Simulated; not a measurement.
## Electronic structure of Gd2O3 in real space

The calculation's input:

```
crystal:
  lattice:
    - [3.7780723965, 0.0, 0.0]
    - [-1.8890361982, 3.2719066727, 0.0]
    - [0.0, 0.0, 6.0216252009]
  atoms:
    - { symbol: Gd, position: [0.6666666667, 0.3333333333, 0.7511067854], spin: 7.45 }
    - { symbol: Gd, position: [0.3333333333, 0.6666666667, 0.2488932146], spin: 7.45 }
    - { symbol: O, position: [0.0, 0.0, 0.0] }
    - { symbol: O, position: [0.6666666667, 0.3333333333, 0.3547193716] }
    - { symbol: O, position: [0.3333333333, 0.6666666667, 0.6452806284] }
basis:
  ecutwfc: 420
kpoints:
  mp_grid: { grid: [6, 6, 4] }
hamiltonian:
  xc: pbe
scf:
  occupations: { method: gaussian, width: 0.02 }
output:
  forces: true
  stress: true
  eigenvalues: true
  populations: true
  write_density: true
  write_potential: true
  elf: true
  volumetric_format: npy
magnetization:
  spin_polarized: true
relax:
  adjacent_minimum: "off"
  f_tol: 0.01
  max_steps: 30
  cell: { stress_tol: 0.1, fix: [volume] }
```

Command:

```sh
dft run input.yaml --threads 1 --pin off --max-ram 2560MiB --backend cpu --events-out ev --progress --plain --runs-dir out
```

Below, planes, directions and counts refer to the conventional cell (a = 3.77 Å, b = 3.77 Å, c = 6.06 Å, α = 90.00°, β = 90.00°, γ = 120.00°).

The fields are those of the run's last geometry, not of the input's.

Space group P-3m1; a structure taken from a database or generated by program, which may or may not match a known phase; changed on purpose from its base cell (volume × 1.03, shape and atoms relaxed); computed pressure about −4 GPa in this cell; spin-polarised.

Level of theory: DFT PBE, scalar-relativistic, plane waves, PAW.

Core electrons are frozen (PAW), and the valence fields are smoothed inside the atomic spheres.

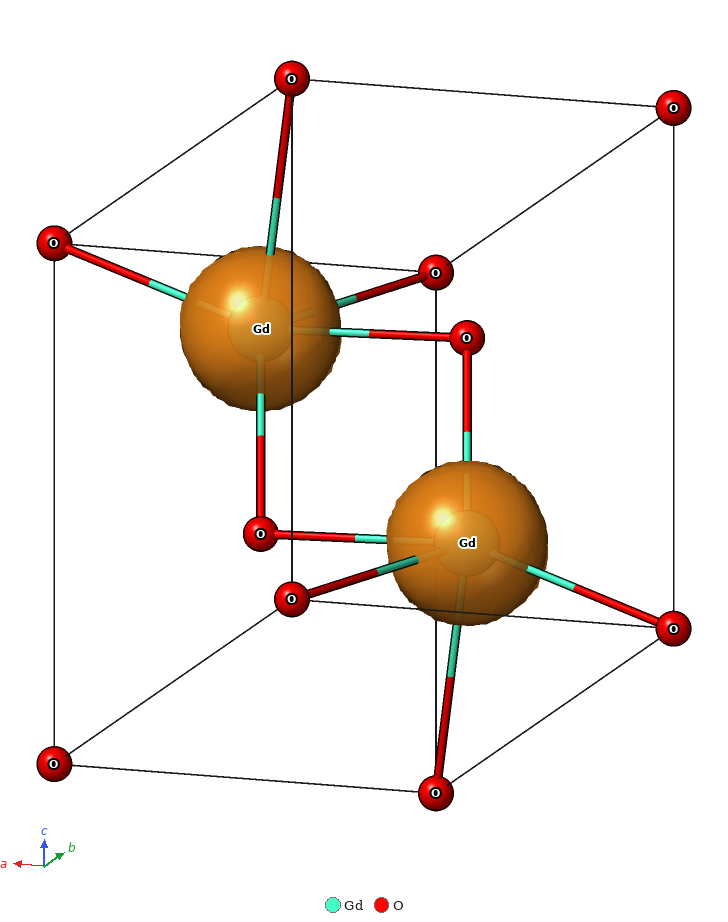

Figure 1. Isosurface of the spin density (up minus down) at +0.5 e/Å³ (orange), seen at an oblique angle. Sticks mark near contacts.

### Which atoms carry the moments, and with what signs?

The largest spin moments sit on Gd: +6.8 μB (×2) in one cell of 5 atoms: parallel moments (a ferromagnetic arrangement) in this solution. The cell of the calculation (5 atoms) carries 14.0 μB of net spin moment.

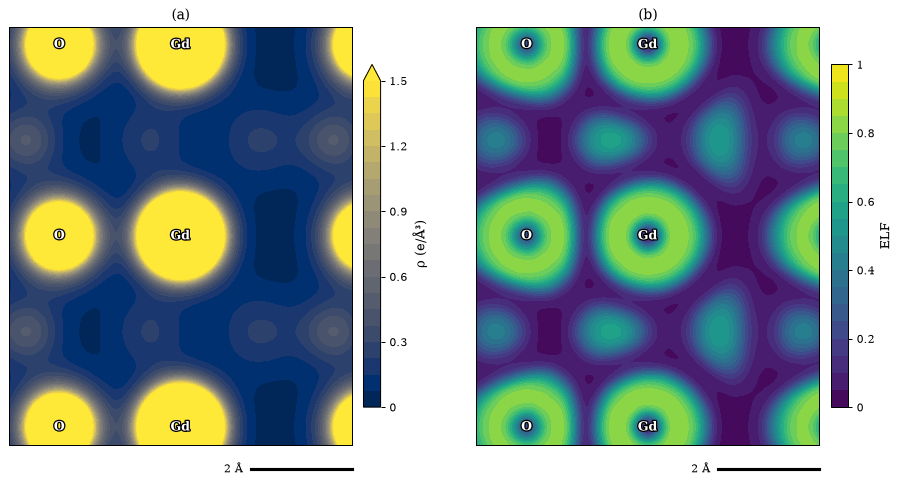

Figure 2. (a) valence pseudo-density; (b) ELF on the (11̄0) plane of the conventional cell.

### Interpret the plot.

Atoms in the plane: Gd and O.
Gd–O (2.39 Å): ρ is about 0.4 e/Å³ halfway; the ELF peaks at about 0.85 in the valence shell of O, 0.6 Å from its nucleus, and drops to about 0.15 between the two atoms: no shared electron pair shows on this line.
Between the atoms the lowest density in this plane is 0.04 e/Å³.
The features right at Gd lie inside the PAW spheres, where the map follows smoothed inner orbitals and isn't to be read closely.

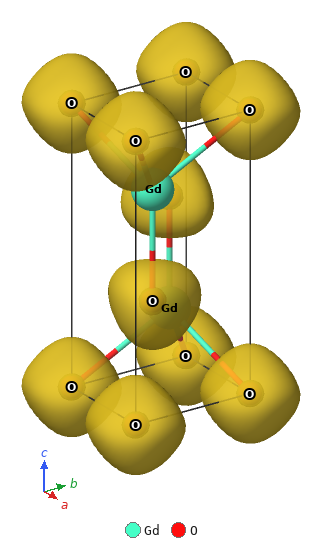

Figure 3. Isosurface of the ELF at 0.6 (yellow), seen slightly off an axis. Core shells and regions of very low density are left out. Sticks mark near contacts.

### Where are the electrons localised?

At this value the surface marks out three regions wrapped around O (the valence shell of each), counted in one cell of 5 atoms. Regions shared between cells count once.


Gd–O (2.27 Å): the ELF peaks at about 0.80 in the valence shell of O, 0.6 Å from its nucleus, and drops to about 0.15 between the two atoms (no localised pair shows between them).

### Does the calculation give a band gap?

It is gapped, with a Kohn–Sham gap of 2.8 eV at the computed k-points, an upper bound to the gap of this method.

Cost: the PBE fixed-volume relaxation behind this (5 atoms in its input) needed 18 s (wall time) on one thread of AMD EPYC 9R45 (Zen 5), with a peak memory of 0.49 GiB. The host was shared, so the time is rough. The program was a development build.
